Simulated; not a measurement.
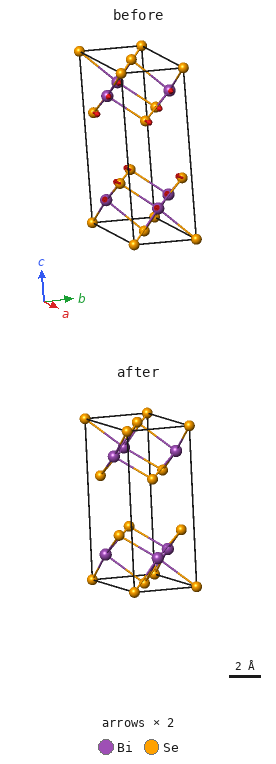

The structure of solid Bi$_{2}$Se$_{3}$ (set up in C2/m) before (top) and after (bottom) a relaxation, at one scale. The red arrows give the displacements (the part carried along by the change of the cell is left out), magnified 2 times.

A ball-and-stick model of the conventional cell (2 times the calculation's cell), seen slightly off an axis. Lengths and directions refer to the drawn axes.

Case: biaxial strain in the a-b plane of +4.0 %; c and atoms relaxed.

Theory: DFT PBE, scalar-relativistic, plane waves, PAW. Settings: plane-wave cutoff 420 eV; k-point mesh 6 × 6 × 6; occupations gaussian; smearing width 0.02 eV; no spin polarisation; cell relaxed at fixed a, b, gamma; force threshold 0.008 eV/Å; at most 40 steps.

Q: Summarise the run.

A: The largest moves relative to the cell, 0.51 Å, are those of Se atoms. Largest moves by element: Se 0.51 Å, Bi 0.29 Å. The drawn cell changes as follows: a 7.088 → 7.169 Å (+1.1 %), b unchanged at 4.357 Å, c 11.136 → 10.501 Å (−5.7 %), β 101.4° → 91.7°; the volume changes by −2.7 %. Some distances before and after: Bi–Se 3.181 → 3.126 Å, Bi–Se 2.951 → 2.906 Å, Bi–Se 2.832 → 2.869 Å, Bi–Se 3.075 → 3.108 Å. The space group stays C2/m (No. 12). After 11 accepted moves (13 points after the start) the energy has fallen by 11.5 meV per atom. The largest force component goes from 0.3 to 0.00048 eV/Å. Pressure: −1.41 GPa at the start and −0.72 GPa at the end. The line search rejected the trial step at point 9 of the run, counted from 0. The SCF was repeated once at an unchanged geometry on a basis and grid sized afresh for the cell, which shifted the energy by 0.1 meV per atom at most.

Limits of the set-up: without a dispersion correction the spacing of layers or molecules that only dispersion holds together is unreliable.

The PBE cell relaxation behind this (5 atoms in its input) needed 4.3 min of wall time on one thread of Intel Xeon 6975P-C (Granite Rapids), with a peak memory of 0.72 GiB. The command was `dft run input.yaml --threads 1 --pin off --max-ram 2560MiB --backend cpu --events-out ev --progress --plain --runs-dir out`. The host was shared with other jobs. The program was a development build.
